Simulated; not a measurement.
Run report: WS2, geometry relaxation

The run: geometry relaxation of WS2 (R3m, 3 atoms in the cell). Method and program: DFT PBE+D3(BJ), scalar-relativistic, plane waves, PAW, PAW set soft_1, no spin polarisation.

The structure derives from an entry of the Crystallography Open Database. Figures and captions count atoms from 1; the log counts them from 0 in places.

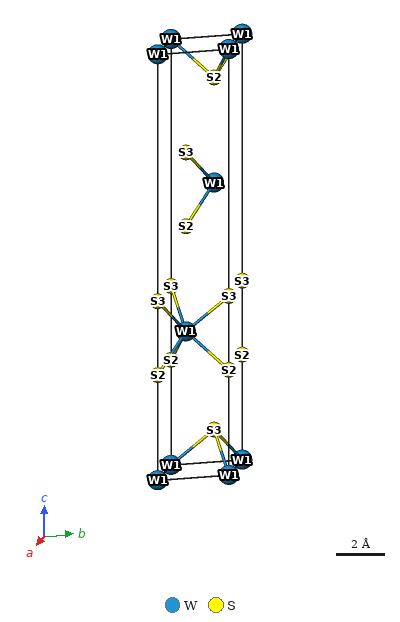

Figure 1. The starting structure (ball-and-stick view of the cell 3 times as large as that of the calculation, set on its symmetry axes, seen slightly off an axis; atoms are numbered from 1 in the order of the input). Near neighbours in the crystal (not all of them lie inside the picture): W has 6 S at 2.41 Å; S has 3 W at 2.41 Å.

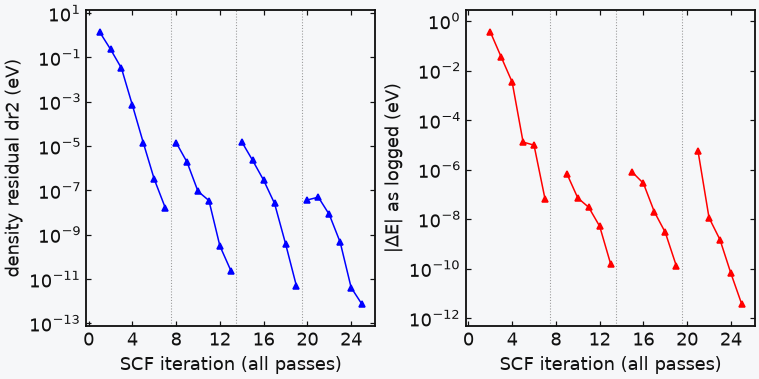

Figure 2. Convergence of the self-consistent field: density residual dr2 and size of the energy change against the SCF iteration. The dotted lines part the SCF passes of the relaxation: geometry steps, rejected trials and re-solves on a re-selected basis. The passes take 7, 6, 6 and 6 iterations.

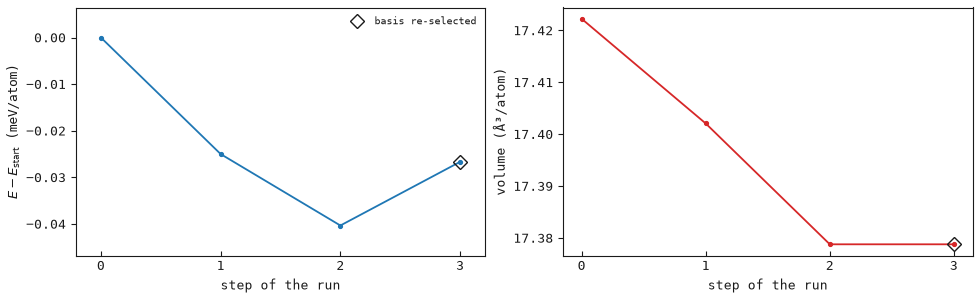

Figure 3. Progress of the relaxation, step by step (the first geometry is step 0 here and step 1 in the log). No atom moves by more than 0.005 Å relative to the cell. The volume changes by −0.2 %, with a = b stay at 3.157 Å, c 18.164 → 18.119 Å (−0.2 %). The space group stays R3m (No. 160). Over 2 geometry steps the energy falls by next to nothing (0.0 meV per atom). Largest force component: 0.037 eV/Å at the start, 0.002 eV/Å at the end. Pressure: −0.19 GPa at the start and 0.03 GPa at the end. A last SCF at the same geometry on a re-selected plane-wave basis shifts the energy by +0.0 meV per atom. (Atoms are counted from 1 in the order of the input.)

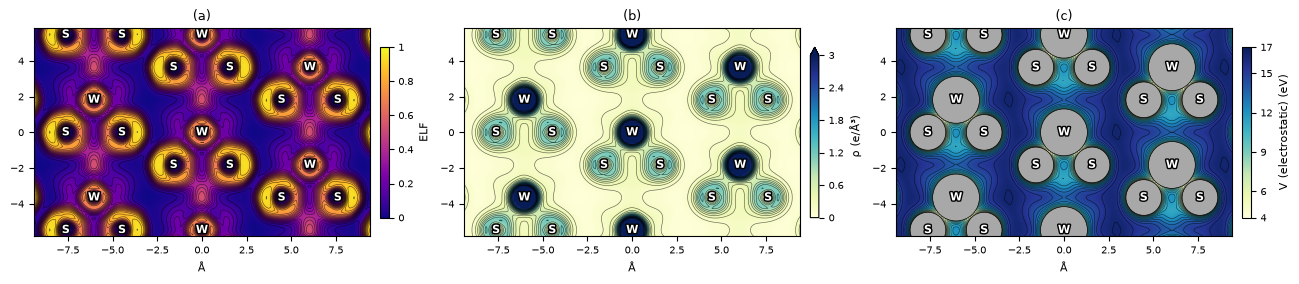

Figure 4. (a) electron localisation function; (b) valence charge density (pseudo); (c) electrostatic potential (local pseudopotential plus Hartree) felt by an electron on the (110) plane of the conventional cell. Grey discs, where drawn, cover atomic cores. The section cuts through W and S sites. W–S (2.41 Å): ρ at the midpoint is about 0.63 e/Å³; the ELF is about 0.50 at the midpoint. Away from the nuclei the density in this plane falls to 0.02 e/Å³ at its lowest. The ELF has a maximum of about 0.55 in the space between the atoms. The strong features right at W lie inside the PAW spheres (semicore, d or f shells) and say nothing about bonding. Outside the cores the potential energy rises away from the atoms and is highest about 2.3 Å from the nearest atoms; outside the discs it spans about 12 eV, and its zero is arbitrary. The plotted fields are those of the smooth pseudo-waves, so they aren't physical inside the PAW spheres.

These pictures come from the run below.

## Input
```yaml
crystal:
  lattice:
    - [1.5786122905, 0.9114122309, 6.0545790615]
    - [-1.5786122905, 0.9114122309, 6.0545790615]
    - [0.0, -1.8228244617, 6.0545790615]
  atoms:
    - { symbol: W, position: [-0.0006381093, -0.0006381093, -0.0006381093] }
    - { symbol: S, position: [0.752650857, 0.752650857, 0.752650857] }
    - { symbol: S, position: [0.5792872523, 0.5792872523, 0.5792872523] }
basis:
  ecutwfc: 420
kpoints:
  mp_grid: { grid: [12, 12, 12] }
hamiltonian:
  xc: pbe
  pseudopotentials: { kind: paw, paw: { folder: soft_1 } }
  dispersion: d3bj
scf:
  occupations: { method: gaussian, width: 0.02 }
output:
  forces: true
  stress: true
  eigenvalues: true
  write_density: true
  write_potential: true
  elf: true
  volumetric_format: npy
relax:
  adjacent_minimum: "off"
  f_tol: 0.005
  max_steps: 80
  cell: { stress_tol: 0.05 }
```

Command:
```bash
dft run input.yaml --threads 2 --pin off --max-ram 4096MiB --backend cpu --events-out ev --progress --plain --runs-dir out
```

## Log
```
basis.fft_grid_basis auto: the FFT boxes are laid along the combinations [[1, -1, 0], [0, 1, 0], [0, -1, 1]] of the cell's own vectors, 3.157, 6.323 and 3.157 Å long. The dense box has 24×45×24 points. Along the cell's own vectors, as sized, it would have 45×45×45, 3.52 times as many. Of the 6 symmetry operations that the crystal satisfies within crystal.symmetry.tolerance (time reversal apart; of a slab, those that keep its plane) the dense box along the cell's own vectors carries 6, and the one as laid loses 4 of those. basis.fft_grid_basis: typed keeps the cell's own vectors: state it where this run's energies or levels are differenced outside the engine with another run's, or held beside a run that keeps those vectors. Those combinations have planes normal to reciprocal vector 3, as the cell's own vectors have. Each planar average written beside output.write_density, output.write_potential has a row for each plane of the box: 24. The volumetric files lie along those combinations, not along the cell's own vectors: a cube or XSF file states them, and fields.json those of NumPy files.
Engine: dft, aarch64-unknown-linux-gnu
Pseudopotentials: kind: paw
Pseudopotential: W, paw, valence charge 14, recommended cutoff 420 eV (normal), [file]
Pseudopotential: S, paw, valence charge 6, recommended cutoff 420 eV (normal), [file]
Functional definition: PBE
  parameter kappa = 0.804
  parameter beta = 0.06672455060314922
  exchange = pbe_x(kappa = kappa, mu = beta*pi^2/3)
  correlation = pbe_c(beta = beta)
Crystal: 3 atoms, lattice volume = 52.267 Å³
Basis set: ecut = 420 eV, 999 PW (Γ), FFT grids on a1−a2, a2, −a2+a3, exchange–correlation on 48×90×48 points (8 copies of the dense FFT grid, shifted against one another)
Bands: 17, of which v1, the nominal top of the filled ones, is band 13 counted from 1 (12 counted from 0)
Symmetry: 6 space group operations
Space group: R3m (ITA 160), of the structure as read, at distance tolerance 3.7e-5 Å
k-points: 189 of 1728 (time reversal used)
Non-local potential: W, projectors of the file, l = 0: 3, l = 1: 2, l = 2: 2, l = 3: 1
Non-local potential: S, projectors of the file, l = 0: 2, l = 1: 2, l = 2: 1
PAW form: soft (Blöchl's): semilocal exchange-correlation on the pseudo side does not see the compensation charge
PAW one-centre angular grid: W, 590 points (default); XC on 64 Gauss nodes
PAW one-centre angular grid: S, 110 points (default); XC on 64 Gauss nodes
Initial density: superposition of atomic densities (chi_scale 0.1, normalization cell, long waves kept (reshape's long-wave potential 0.03 eV rms))
Initial wavefunctions: pseudopotential atomic-orbital guess
Functional: x = pbe(κ = 0.804, μ = 0.2195149727645171), c = pbe(β = 0.06672455060314922)
SCF iter   1: F=—  HF=-12194.159813 eV  |F-HF|=—  |Δ(HF+E_count)|=         —  Δρ=4.14e-2  dr2=1.41e0  ethr=3.10e-3  ⟨swp⟩=6.4  Hψ=20131  notcnv=0
preconditioner: auto → none  [insulator: Δε(μ)=0.866 eV  Ē_g=8.967 eV  σ=0.020 eV  W_gap=1.00  n_scr=16 (ndim 8)  ℏωp=21.8 eV  f_vac=0.000  D(μ)=0.00/eV (n_scr^D=0)  ε∞_Penn≈6.9]
SCF iter   2: F=—  HF=-12193.794096 eV  |F-HF|=—  |Δ(HF+E_count)|=   3.66e-1  Δρ=1.88e-2  dr2=2.32e-1  ethr=3.10e-3  ⟨swp⟩=3.0  Hψ=7206  notcnv=0
SCF iter   3: F=—  HF=-12193.759011 eV  |F-HF|=—  |Δ(HF+E_count)|=   3.51e-2  Δρ=1.01e-2  dr2=3.24e-2  ethr=8.90e-4  ⟨swp⟩=2.6  Hψ=5060  notcnv=0
SCF iter   4: F=—  HF=-12193.755566 eV  |F-HF|=—  |Δ(HF+E_count)|=   3.44e-3  Δρ=1.02e-3  dr2=6.97e-4  ethr=1.25e-4  ⟨swp⟩=2.7  Hψ=5352  notcnv=0
SCF iter   5: F=—  HF=-12193.755553 eV  |F-HF|=—  |Δ(HF+E_count)|=   1.30e-5  Δρ=1.67e-4  dr2=1.39e-5  ethr=2.68e-6  ⟨swp⟩=2.4  Hψ=5319  notcnv=0
SCF iter   6: F=—  HF=-12193.755563 eV  |F-HF|=—  |Δ(HF+E_count)|=   9.77e-6  Δρ=3.08e-5  dr2=3.18e-7  ethr=5.34e-8  ⟨swp⟩=2.5  Hψ=5652  notcnv=0
SCF iter   7: F=-12193.755563 eV  HF=-12193.755563 eV  |F-HF|=4.20e-9  |Δ(HF+E_count)|=   6.75e-8  Δρ=7.22e-6  dr2=1.67e-8  ethr=3.85e-10  ⟨swp⟩=13.1  Hψ=27272  notcnv=0
SCF 1 converged in 7 iterations: F = -12193.755563 eV  dr2 = 1.67e-8
  greatest PAW one-centre occupation: 0.999 electrons in one spin orbital (limit 2), on the W atom at site 0 (counted from 0), in its partial waves of l = 0
relax step   1: F+E_penalty+E_count = -12193.75556290 eV  Δ(F+E_penalty+E_count) = +0.000e0 eV  max|allowed force component| = 3.656e-2 eV/Å  Δτ_max = 0.0000 Å  P = -0.185 GPa  Ω = 52.267 Å³  (7 SCF iters, dr2 threshold 1.00e-7 eV, accepted)
Crystal: 3 atoms, lattice volume = 52.206 Å³
Initial density: handed on by an earlier stage of this run
Initial wavefunctions: those handed on with the density
iter 1 solved again at ethr=4.96e-8 eV; its pass at ethr=3.10e-3 eV (dr2=1.29e-5 eV) is discarded
SCF iter   1: F=—  HF=-12193.755637 eV  |F-HF|=—  |Δ(HF+E_count)|=         —  Δρ=1.84e-4  dr2=1.43e-5  ethr=4.96e-8  ⟨swp⟩=3.0  Hψ=21999  notcnv=0
preconditioner: auto → none  [insulator: Δε(μ)=0.919 eV  Ē_g=8.853 eV  σ=0.020 eV  W_gap=1.00  n_scr=16 (ndim 8)  ℏωp=21.8 eV  f_vac=0.009  D(μ)=0.00/eV (n_scr^D=0)  ε∞_Penn≈7.1]
SCF iter   2: F=—  HF=-12193.755638 eV  |F-HF|=—  |Δ(HF+E_count)|=   6.94e-7  Δρ=7.60e-5  dr2=1.86e-6  ethr=4.96e-8  ⟨swp⟩=2.5  Hψ=4658  notcnv=0
iter 3 did not close the SCF: its close was put off for the readings that it lacked (scf_convergence_deferred on its scf_iter line)
SCF iter   3: F=-12193.755638 eV  HF=-12193.755638 eV  |F-HF|=8.12e-9  |Δ(HF+E_count)|=   7.20e-8  Δρ=1.76e-5  dr2=8.99e-8  ethr=7.14e-9  ⟨swp⟩=2.5  Hψ=4862  notcnv=0
iter 4 did not close the SCF: its close was put off for the readings that it lacked (scf_convergence_deferred on its scf_iter line)
SCF iter   4: F=-12193.755638 eV  HF=-12193.755638 eV  |F-HF|=2.69e-8  |Δ(HF+E_count)|=   3.03e-8  Δρ=5.32e-6  dr2=3.46e-8  ethr=3.46e-10  ⟨swp⟩=2.8  Hψ=6248  notcnv=0
iter 5 did not close the SCF: its close was put off for the readings that it lacked (scf_convergence_deferred on its scf_iter line)
SCF iter   5: F=-12193.755638 eV  HF=-12193.755638 eV  |F-HF|=8.00e-11  |Δ(HF+E_count)|=   5.21e-9  Δρ=8.97e-7  dr2=3.11e-10  ethr=1.33e-10  ⟨swp⟩=2.0  Hψ=4530  notcnv=0
SCF iter   6: F=-12193.755638 eV  HF=-12193.755638 eV  |F-HF|=1.09e-11  |Δ(HF+E_count)|=  1.60e-10  Δρ=1.84e-7  dr2=2.41e-11  ethr=1.20e-12  ⟨swp⟩=5.9  Hψ=18957  notcnv=0
SCF 2 converged in 6 iterations: F = -12193.755638 eV  dr2 = 2.41e-11
relax step   2: F+E_penalty+E_count = -12193.75563761 eV  Δ(F+E_penalty+E_count) = -7.471e-5 eV  max|allowed force component| = 1.927e-2 eV/Å  Δτ_max = 0.0005 Å  P = +0.008 GPa  Ω = 52.206 Å³  energy of the carried Pulay correction = +1.880e-5 eV  (6 SCF iters, dr2 threshold 3.00e-7 eV, accepted)
Crystal: 3 atoms, lattice volume = 52.136 Å³
iter 1 solved again at ethr=5.21e-8 eV; its pass at ethr=3.10e-3 eV (dr2=1.35e-5 eV) is discarded
SCF iter   1: F=—  HF=-12193.755684 eV  |F-HF|=—  |Δ(HF+E_count)|=         —  Δρ=1.45e-4  dr2=1.55e-5  ethr=5.21e-8  ⟨swp⟩=3.5  Hψ=22052  notcnv=0
preconditioner: auto → none  [insulator: Δε(μ)=0.915 eV  Ē_g=8.854 eV  σ=0.020 eV  W_gap=1.00  n_scr=16 (ndim 8)  ℏωp=21.8 eV  f_vac=0.009  D(μ)=0.00/eV (n_scr^D=0)  ε∞_Penn≈7.1]
SCF iter   2: F=—  HF=-12193.755684 eV  |F-HF|=—  |Δ(HF+E_count)|=   7.77e-7  Δρ=6.60e-5  dr2=2.22e-6  ethr=5.21e-8  ⟨swp⟩=2.0  Hψ=4536  notcnv=0
SCF iter   3: F=—  HF=-12193.755684 eV  |F-HF|=—  |Δ(HF+E_count)|=   2.83e-7  Δρ=3.35e-5  dr2=2.87e-7  ethr=8.54e-9  ⟨swp⟩=2.0  Hψ=4518  notcnv=0
iter 4 did not close the SCF: its close was put off for the readings that it lacked (scf_convergence_deferred on its scf_iter line)
SCF iter   4: F=-12193.755684 eV  HF=-12193.755684 eV  |F-HF|=4.91e-9  |Δ(HF+E_count)|=   1.99e-8  Δρ=8.57e-6  dr2=2.55e-8  ethr=1.10e-9  ⟨swp⟩=2.4  Hψ=4736  notcnv=0
iter 5 did not close the SCF: its close was put off for the readings that it lacked (scf_convergence_deferred on its scf_iter line)
SCF iter   5: F=-12193.755684 eV  HF=-12193.755684 eV  |F-HF|=7.09e-11  |Δ(HF+E_count)|=   2.94e-9  Δρ=8.98e-7  dr2=3.99e-10  ethr=9.82e-11  ⟨swp⟩=2.4  Hψ=4600  notcnv=0
SCF iter   6: F=-12193.755684 eV  HF=-12193.755684 eV  |F-HF|=1.82e-12  |Δ(HF+E_count)|=  1.35e-10  Δρ=1.28e-7  dr2=4.81e-12  ethr=1.53e-12  ⟨swp⟩=6.0  Hψ=18993  notcnv=0
SCF 3 converged in 6 iterations: F = -12193.755684 eV  dr2 = 4.81e-12
relax step   3: F+E_penalty+E_count = -12193.75568409 eV  Δ(F+E_penalty+E_count) = -4.648e-5 eV  max|allowed force component| = 2.029e-3 eV/Å  Δτ_max = 0.0020 Å  P = +0.030 GPa  Ω = 52.136 Å³  energy of the carried Pulay correction = +4.051e-5 eV  (6 SCF iters, accepted)
Initial wavefunctions: pseudopotential atomic-orbital guess (no wavefunctions were taken with the density)
iter 1 solved again at ethr=1.60e-6 eV; its pass at ethr=3.10e-3 eV (dr2=4.15e-4 eV) is discarded
SCF iter   1: F=—  HF=-12193.755638 eV  |F-HF|=—  |Δ(HF+E_count)|=         —  Δρ=9.01e-6  dr2=3.68e-8  ethr=1.60e-6  ⟨swp⟩=3.0  Hψ=28588  notcnv=0
eigensolver tolerance schedule: the retry pair's looser diagonalisation over-reported the residual by 11266.57 of it (diagonalisation noise at an unbounded share of the residual, at the tolerance the schedule requests for it); recorded, not acted on — ethr = c·dr2/N_el stays at c = 1.0e-1
SCF iter   2: F=—  HF=-12193.755643 eV  |F-HF|=—  |Δ(HF+E_count)|=   5.45e-6  Δρ=6.86e-6  dr2=4.93e-8  ethr=1.42e-10  ⟨swp⟩=4.0  Hψ=8426  notcnv=0
SCF iter   3: F=—  HF=-12193.755643 eV  |F-HF|=—  |Δ(HF+E_count)|=   1.15e-8  Δρ=3.73e-6  dr2=8.16e-9  ethr=1.42e-10  ⟨swp⟩=2.1  Hψ=4144  notcnv=0
SCF iter   4: F=—  HF=-12193.755643 eV  |F-HF|=—  |Δ(HF+E_count)|=   1.50e-9  Δρ=1.08e-6  dr2=4.55e-10  ethr=3.14e-11  ⟨swp⟩=2.0  Hψ=4506  notcnv=0
iter 5 did not close the SCF: its close was put off for the readings that it lacked (scf_convergence_deferred on its scf_iter line)
SCF iter   5: F=-12193.755643 eV  HF=-12193.755643 eV  |F-HF|=3.64e-12  |Δ(HF+E_count)|=  6.55e-11  Δρ=9.23e-8  dr2=4.12e-12  ethr=1.75e-12  ⟨swp⟩=2.2  Hψ=4808  notcnv=0
SCF iter   6: F=-12193.755643 eV  HF=-12193.755643 eV  |F-HF|=7.28e-12  |Δ(HF+E_count)|=  3.64e-12  Δρ=3.24e-8  dr2=7.14e-13  ethr=1.00e-12  ⟨swp⟩=5.9  Hψ=16206  notcnv=0
SCF 4 converged in 6 iterations: F = -12193.755643 eV  dr2 = 7.14e-13
relax step   4: F+E_penalty+E_count = -12193.75564308 eV  Δ(F+E_penalty+E_count) = +4.101e-5 eV  max|allowed force component| = 2.015e-3 eV/Å  Δτ_max = 0.0000 Å  P = +0.030 GPa  Ω = 52.136 Å³  stress off target by 3.76e-2 GPa  SCF on the basis re-selected at this cell (its energy is not comparable with the rows above)  (6 SCF iters)
basis re-selected at this cell: Δ(F+E_penalty+E_count) = +4.101e-5 eV, ΔP = -0.000 GPa vs the last step (what re-selecting the basis moved, of the pressure what is left beyond the Pulay correction that the steps carried, after the strain that the cell walked since its last selection, with what the two solves' SCF thresholds leave and, on support functions, any second-order correction that the steps lacked; it is no measure of the basis error at this ecutwfc). This SCF's stress stands 3.76e-2 GPa from its target on what of the cell is left free (relax.cell.stress_tol is 5.00e-2 GPa) and its largest allowed force component is 2.01e-3 eV/Å (relax.f_tol is 5.00e-3 eV/Å): within both
SCF converged after 6 iterations
Free energy (F): -12193.755643 eV
Harris-Foulkes:  -12193.755643 eV  (|F-HF|=7.28e-12)
Internal energy: -12193.755643 eV  (E = F + TS)
E sigma→0 (E₀):  -12193.755643 eV
Fermi energy:    12.583813 eV
--- Per-component energies (eV) ---
  E_band       = -178.684749
  E_kinetic    = 635.222389
  E_local      = -1615.066234  (includes V_loc(G=0)·N_el)
  E_nonlocal   = 43.922127
  E_hartree    = 668.297132
  E_xc         = -446.383173
  E_vxc        = -398.045451  (∫ρ·V_xc dr)
  E_paw        = -9794.743985  (= ΣΔE_a)
  E_vpaw       = -181.311981  (= ΣTr[D̂ρ^β])
  E_aug_tail   = 0.000154  (compensation charges beyond the density's cutoff)
  E_ewald      = -1683.693424
  E_disp       = -1.310629  (pairwise vdW)
  E_smearing   = -0.000000  (= −TS)
  E_closure    = 0.000000  (closes the sum)
  Σ components = -12193.755643   (vs F -12193.755643, Δ=0.00e0)
--- Forces (eV/Å), atoms counted from 1 ---
  atom   1  W     -0.00000000     0.00000000     0.00139021
  atom   2  S     -0.00000000    -0.00000000    -0.00201461
  atom   3  S      0.00000000     0.00000000     0.00062436
  max |Σ_I F_I| component: 3.66e-8 eV/Å
--- Stress (GPa, compression-positive) ---
        0.037605       0.000000      -0.000000
        0.000000       0.037605      -0.000000
       -0.000000      -0.000000       0.014352
  P = ⅓ Tr σ = 0.0299 GPa (0.299 kbar)
--- Band table (eV; the first three rows and the last of 189) ---
  k-point 0: bands = ["-62.5416", "-26.8144", "-26.6323", "-26.6323", "-3.6456", "-1.5814", "4.2911", "8.5648", "8.5648", "9.7766", "9.7766", "10.6987", "10.7766", "14.2449", "14.2449", "14.5560", "14.5560"]
  k-point 1: bands = ["-62.5404", "-26.8099", "-26.6573", "-26.6381", "-3.5257", "-1.5489", "4.4403", "8.2608", "8.6826", "9.3511", "9.5870", "10.6772", "10.9222", "14.1497", "14.2658", "14.4064", "14.5099"]
  k-point 2: bands = ["-62.5369", "-26.7975", "-26.7250", "-26.6539", "-3.1830", "-1.4555", "4.8470", "7.5525", "8.5652", "9.0070", "9.1488", "10.5489", "10.8177", "13.5722", "14.2428", "14.4676", "14.9343"]
  k-point 188: bands = ["-62.5416", "-26.8145", "-26.6323", "-26.6323", "-3.3475", "-2.1371", "5.5335", "8.0704", "8.5410", "8.5410", "9.8258", "9.8258", "12.1265", "14.3274", "14.3274", "14.4123", "14.4123"]
--- Relaxed structure (3 steps of the walk, 3 accepted, 1 SCFs on fresh bases) ---
  F+E_penalty+E_count = -12193.75564308 eV   max|allowed force component| = 2.015e-3 eV/Å   (the final SCF, on the basis selected at the relaxed cell)
  cell:  # Å, volume = 52.1363 Å³
    - [1.5785988150443655, 0.9114044508249135, 6.039575610734632]
    - [-1.5785988150443655, 0.9114044508249135, 6.039575610734632]
    - [-3.3585106652751604e-33, -1.8228089015999522, 6.039575610742159]
  atoms:
    - { symbol: W, position: [-0.0006559580912531837, -0.0006559580912531837, -0.0006559580912531837] }
    - { symbol: S, position: [0.7527816501634471, 0.7527816501634471, 0.7527816501634472] }
    - { symbol: S, position: [0.579174307927806, 0.579174307927806, 0.5791743079278061] }
```

## Trajectory as extended XYZ (Å, eV, eV/Å), 4 frames, from step=1 to step=4
```
3
Lattice="1.5786 0.9114 6.0546 -1.5786 0.9114 6.0546 0.0000 -1.8228 6.0546" Properties=species:S:1:pos:R:3:forces:R:3 step=1 energy=-12193.75556 pressure_GPa=-0.19
W     0.0000    0.0000   -0.0116    0.0000   0.0000  -0.0149
S     0.0000    0.0000   13.6710    0.0000   0.0000  -0.0216
S     0.0000    0.0000   10.5220    0.0000   0.0000   0.0366
3
Lattice="1.5794 0.9119 6.0418 -1.5794 0.9119 6.0418 0.0000 -1.8237 6.0418" Properties=species:S:1:pos:R:3:forces:R:3 step=2 energy=-12193.75564 pressure_GPa=0.01
W     0.0000    0.0000   -0.0120    0.0000   0.0000   0.0043
S     0.0000    0.0000   13.6425    0.0000   0.0000   0.0150
S     0.0000    0.0000   10.4996    0.0000   0.0000  -0.0193
3
Lattice="1.5786 0.9114 6.0396 -1.5786 0.9114 6.0396 0.0000 -1.8228 6.0396" Properties=species:S:1:pos:R:3:forces:R:3 step=3 energy=-12193.75568 pressure_GPa=0.03
W     0.0000    0.0000   -0.0119    0.0000   0.0000   0.0014
S     0.0000    0.0000   13.6394    0.0000   0.0000  -0.0020
S     0.0000    0.0000   10.4939    0.0000   0.0000   0.0006
3
Lattice="1.5786 0.9114 6.0396 -1.5786 0.9114 6.0396 0.0000 -1.8228 6.0396" Properties=species:S:1:pos:R:3:forces:R:3 step=4 energy=-12193.75564 pressure_GPa=0.03
W     0.0000    0.0000   -0.0119    0.0000   0.0000   0.0014
S     0.0000    0.0000   13.6394    0.0000   0.0000  -0.0020
S     0.0000    0.0000   10.4939    0.0000   0.0000   0.0006
```

## Summary

| quantity | value |
| --- | --- |
| outcome | converged |
| space group (tolerance 0.01 Å) | R3m (160) |
| electrons treated | 26 |
| free energy | −12193.7556 eV |
| Fermi energy | 12.584 eV |
| gap on the k-point mesh | 0.92 eV |
| pressure | 0.03 GPa |
| final volume | 52.14 Å³ |
| largest force (length of the vector) at the end | 0.002 eV/Å |
| final cell | a = 6.309 Å, b = 6.309 Å, c = 6.309 Å, α = 28.98°, β = 28.98°, γ = 28.98° |
| hardware | 2 threads of Arm Neoverse N1, 98 GiB of memory available, shared host |
| wall time | 74 s (CPU time 2.4 min) |
| peak memory | 0.48 GiB |

## Notes

Spin–orbit coupling is left out, which matters for W.
